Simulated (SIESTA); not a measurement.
# Energy of WS₂ along an even scaling of the cell

System: WS₂ (6 atoms in the cell).
Method: Kohn-Sham DFT of a periodic cell, PBEsol, PseudoDojo 0.4 standard, converted to PSML, no spin polarisation (SIESTA 5.4.2).

The 7 runs differ only in the geometry, by an even scaling of the cell at fixed fractional positions. The structure derives from an entry of the Crystallography Open Database.

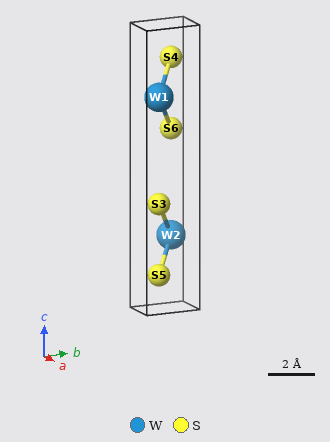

Figure 1. The structure of run 4 (ball-and-stick view of the cell of the calculation, seen slightly off an axis; atoms are numbered from 1 in the order of the input). An atom can appear more than once, as a periodic image.

**Input of run 4**
```
SystemName                      Tungstenite
SystemLabel                     WS2
NumberOfSpecies                 2
NumberOfAtoms                   6
%block ChemicalSpeciesLabel
  1  74 W
  2  16 S
%endblock ChemicalSpeciesLabel

LatticeConstant                 1.0 Ang
%block LatticeVectors
     3.1800000000     0.0000000000     0.0000000000
    -1.5900000000     2.7539607840     0.0000000000
     0.0000000000     0.0000000000    12.5000000000
%endblock LatticeVectors
AtomicCoordinatesFormat         Fractional
%block AtomicCoordinatesAndAtomicSpecies
     0.6666666667     0.3333333333     0.7500000000  1  W
     0.3333333333     0.6666666667     0.2500000000  1  W
     0.6666666667     0.3333333333     0.3750000000  2  S
     0.3333333333     0.6666666667     0.8750000000  2  S
     0.6666666667     0.3333333333     0.1250000000  2  S
     0.3333333333     0.6666666667     0.6250000000  2  S
%endblock AtomicCoordinatesAndAtomicSpecies

%block kgrid.MonkhorstPack
    8   0   0  0.0
    0   8   0  0.0
    0   0   2  0.0
%endblock kgrid.MonkhorstPack
XC.Functional                   GGA
XC.Authors                      PBEsol
PAO.BasisSize                   DZP
PAO.EnergyShift                 0.003 Ry
Mesh.Cutoff                     800 Ry
OccupationFunction              FD
ElectronicTemperature           0.05 eV
MaxSCFIterations                120
SCF.MustConverge                false
SCF.Mixer.Method                Pulay
SCF.Mixer.Weight                0.25
SCF.Mixer.History               8
SCF.DM.Tolerance                5.0e-05
SCF.H.Tolerance                 1.0e-03 eV
WriteForces                     true
Charge.Mulliken                 end
%block PAO.Basis
  W 5
  n=5 0 2
    3.045 0.000
  n=6 0 2
    7.595 0.000
  n=5 1 2
    3.655 0.000
  n=6 1 1
    7.595
  n=5 2 2
    6.615 0.000
%endblock PAO.Basis
```

Command:
```bash
siesta < WS2.fdf > WS2.out 2>&1
```

Run 2 differs from it as follows:
```diff
-     3.1800000000     0.0000000000     0.0000000000
-    -1.5900000000     2.7539607840     0.0000000000
-     0.0000000000     0.0000000000    12.5000000000
+     3.1370217585     0.0000000000     0.0000000000
+    -1.5685108793     2.7167405351     0.0000000000
+     0.0000000000     0.0000000000    12.3310603717
```

**Results, with one run withheld**

| run | volume per atom (Å³) | free energy per atom, from the lowest run given (meV) | pressure (GPa) | gap on the mesh (eV) |
| --- | --- | --- | --- | --- |
| 1 | 17.150 | 39.60 | 12.02 | 1.17 |
| 2 | 17.515 | ? | ? | ? |
| 3 | 17.880 | 4.43 | 3.72 | 1.20 |
| 4 | 18.245 | 0.00 | 0.23 | 1.21 |
| 5 | 18.610 | 3.15 | −2.91 | 1.22 |
| 6 | 18.975 | 13.15 | −5.79 | 1.22 |
| 7 | 19.340 | 29.22 | −8.31 | 1.23 |

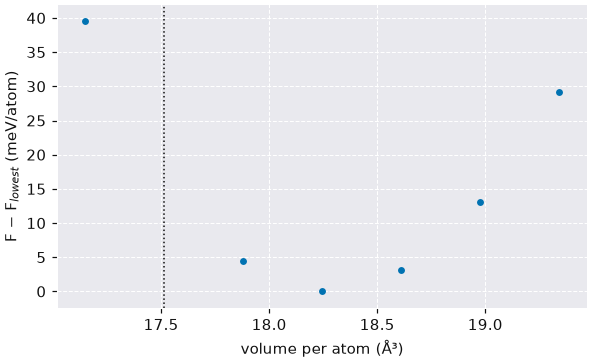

Figure 2. Free energy per atom of the runs given; the dotted line marks run 2.

Fit the runs given and predict run 2.

A cubic polynomial in V^(−2/3) (the Birch–Murnaghan form), fitted to the 6 runs given, misses them by at most 0.01 meV per atom. With x = V^(−2/3) − 0.14378 Å⁻², it reads F = 0.13552 − 783.81 x + 1.0188e+06 x² + 1.4113e+06 x³ (meV per atom). At run 2 it gives 17.30 meV per atom, and the run itself gives 17.30. The slope of the fit gives a pressure −dF/dV of 7.65 GPa there, and the run prints 7.67 GPa. The fit has its minimum at 18.269 Å³ per atom, where V d²F/dV² gives 165 GPa. Cell shape and fractional positions are held, so this is the stiffness under even scaling; the relaxed bulk modulus wasn't computed and can be far lower in a crystal of layers, chains or molecules like this one. The gap on the mesh goes, without turning, from 1.17 eV in run 1 to 1.23 eV in run 7; run 2 has 1.19 eV. These are gaps of this functional on this mesh, which can miss the band edges; they aren't the measured gap.

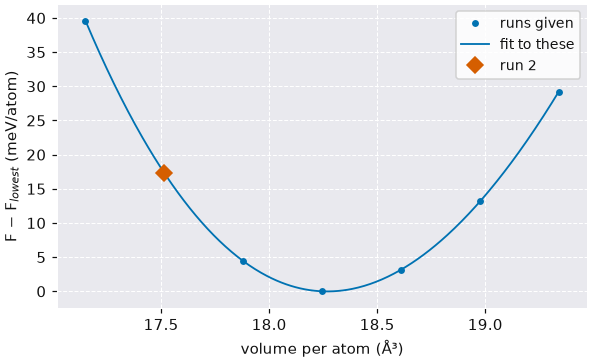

Figure 3. The fit and the withheld run.

**Some lines of the output (run 2)**
```
[...]
outcell: Cell volume (Ang**3)        :    105.0911
stepf: Fermi-Dirac step function
siesta: Etot    =     -5321.059838
siesta: FreeEng =     -5321.059839
        iscf     Eharris(eV)        E_KS(eV)     FreeEng(eV)     dDmax    Ef(eV) dHmax(eV)
siesta: E_KS(eV) =            -5329.4258
siesta: E_KS - E_eggbox =     -5329.4258
siesta: Etot    =     -5329.425786
siesta: FreeEng =     -5329.425786
siesta:         Fermi =      -4.033575
siesta: Cell volume =        105.091144 Ang**3
    Orbital volume contribution        =           4.595008 eV
```

Notes: Points of doubt noted for this run: mulliken charges mean little with such far-reaching orbitals. Spin–orbit coupling is left out, which matters for W. With a small basis of atomic orbitals these values can differ much from converged plane-wave results.

Timing: 7 timed runs behind this (PBEsol single point; inputs of 6 atoms) took 81 to 88 s of wall time each (median 85 s), on one thread of Arm Neoverse V1. Launch command of the longest: `siesta WS2.fdf > WS2.out 2>&1`. The hosts were shared, so the times are rough.
